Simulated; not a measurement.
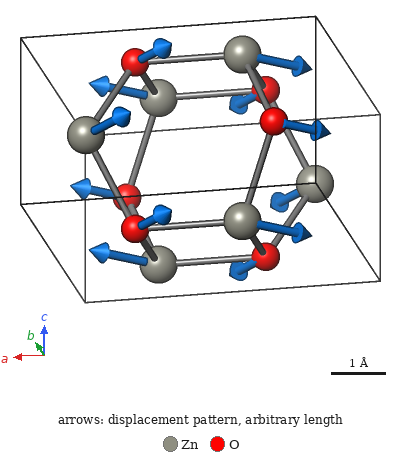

The lowest optical mode of a crystal of ZnO, space group P4₂/mnm (No. 136), at the zone centre. Displacements are drawn as blue arrows; their common scale and sign are arbitrary. The picture is a ball-and-stick view of the cell of the calculation, seen from a free direction.

Computed with DFT PBE, scalar-relativistic, plane waves, PAW. Set-up: plane-wave cutoff 420 eV; k-point mesh 6 × 6 × 8; occupations fixed; no spin polarisation.

Frequencies are those without the non-analytic (LO–TO) term.

Question: Is the structure stable against all modes at this point?

Answer: Yes: this softest mode has a real frequency, and so have all others here. That speaks for this wave vector alone: the rest of the zone isn't judged here. This is the B₁g mode at 53 cm⁻¹, the lowest optical level, Raman-active by symmetry. Atoms of one kind move against one another, with no net shift of any sublattice; it mainly bends the O–Zn bonds; the kinetic energy is shared as Zn 86 %, O 14 %.

Timing: the PBE phonon run behind this took 34 min of wall time on one thread of Arm Neoverse V1, with a peak memory of 2.3 GiB. Launch command: `dft run input.yaml --threads 1 --pin off --max-ram 2560MiB --backend cpu --events-out ev --progress --plain --runs-dir out`. The host was shared with other jobs. The program was a development build.
